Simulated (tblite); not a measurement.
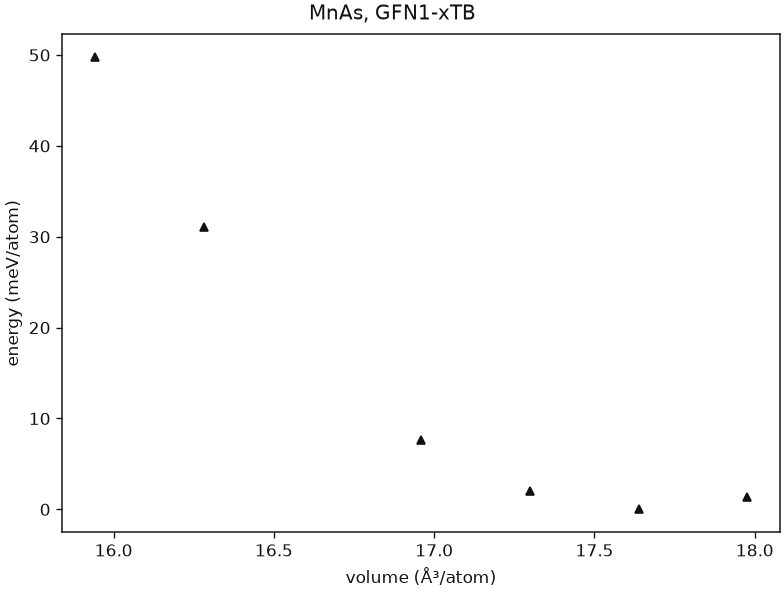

The picture above shows the energy against volume for MnAs, space group P6_3/mmc (No. 194).

Cell as given: a = 3.710 Å, b = 3.710 Å, c = 5.691 Å, α = 90.00°, β = 90.00°, γ = 120.00°; 4 atoms.

How it was computed, with tblite 0.8.0: tight-binding or semiempirical theory, collinear spins; energies at scaled volumes of the given cell, shape and fractions fixed, counted from the fit's minimum, third-order Birch-Murnaghan fit. Level: GFN1-xTB, collinear spin.

```tsv
setting	value
k mesh	1×1×1
occupations	Fermi–Dirac
smearing width	0.05 eV
potentials	the method's own minimal valence basis
fixed cell moment	8 μB
program settings	supercell 3,3,2
```

The point at volume 16.62 Å³/atom is left out of the plot. What does the calculation give there?

```
volume (Å³/atom)  energy (meV/atom)
           16.62              17.16
```

Keep in mind: gamma point supercell; the atomic fractions, and in a volume scan the shape, are frozen while scaling, which makes layered, chain and framework solids too stiff.

Time and hardware: 8 timed runs behind this took 9.3 to 67 s of wall time each (median 9.5 s), on one thread of Arm Neoverse V2. The hosts were shared with other jobs, which can slow a run.
